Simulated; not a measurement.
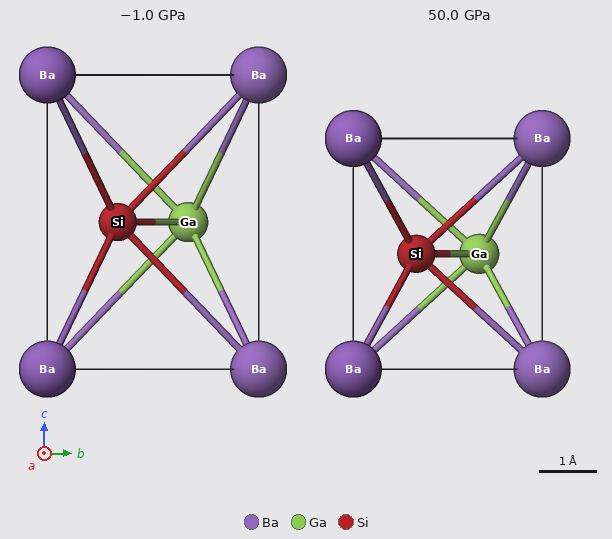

Solid BaGaSi (set up in P-6m2), relaxed (cell and atoms) at several target pressures. The picture shows the first and the last member. Style: ball-and-stick. Shown: the cell of the calculation, along the a axis.

Computed with an electronic-structure code: DFT PBE, scalar-relativistic, plane waves, PAW. Set-up: plane-wave cutoff 420 eV; k-point mesh 12 × 12 × 8 at −1.0 to 12.0, 12 × 12 × 10 at 25.0 and 50.0 GPa; occupations gaussian; smearing width 0.1 eV; no spin polarisation; cell and atoms relaxed; force threshold 0.008 eV/Å.

```json
{"pressure (GPa)": "−1.0", "volume (Å³/atom)": "27.657", "a (Å)": "4.299", "c (Å)": "5.183"}
{"pressure (GPa)": "0.0", "volume (Å³/atom)": "27.036", "a (Å)": "4.270", "c (Å)": "5.136"}
{"pressure (GPa)": "1.0", "volume (Å³/atom)": "26.500", "a (Å)": "4.248", "c (Å)": "5.087"}
{"pressure (GPa)": "4.0", "volume (Å³/atom)": "25.155", "a (Å)": "4.184", "c (Å)": "4.977"}
{"pressure (GPa)": "12.0", "volume (Å³/atom)": "22.765", "a (Å)": "4.070", "c (Å)": "4.760"}
{"pressure (GPa)": "25.0", "volume (Å³/atom)": "?", "a (Å)": "?", "c (Å)": "?"}
{"pressure (GPa)": "50.0", "volume (Å³/atom)": "17.304", "a (Å)": "3.841", "c (Å)": "4.064"}
```

Question: One row is withheld. What does the calculation give there?

Answer: Murnaghan's form V = V₀(1 + B′P/B₀)^(−1/B′), with V₀ = 27.036 Å³ from the row at zero pressure, fits the other rows with B₀ = 51.4 GPa and B′ = 3.15 (largest miss 0.073 Å³). At 25.0 GPa it gives 27.036 × (1 + 3.15 × 25.0/51.4)^(−1/3.15) = 20.130 Å³ per atom. The calculation gives 20.232 Å³/atom (a = 3.957 Å, c = 4.477 Å). The estimate is 0.102 Å³/atom too low. From the first member to the last: Ba–Si 3.589 → 3.008 Å, Ba–Ga 3.589 → 3.008 Å, Ga–Si 2.482 → 2.217 Å.

The whole series:

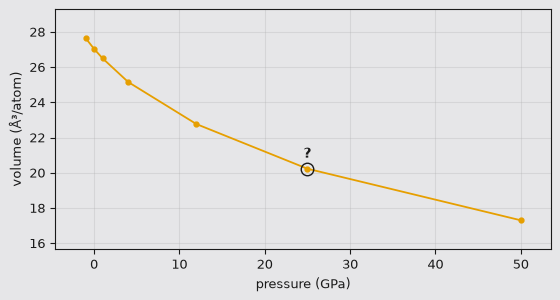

Cost: 7 of the runs behind this (inputs of 3 atoms) needed 34 s to 1.8 min of wall time each (median 64 s), on 1 to 2 threads of Intel Xeon 6975P-C (Granite Rapids), where recorded. For example: PBE cell relaxation, 34 s on 2 threads. Some hosts were shared, and the program was a development build.
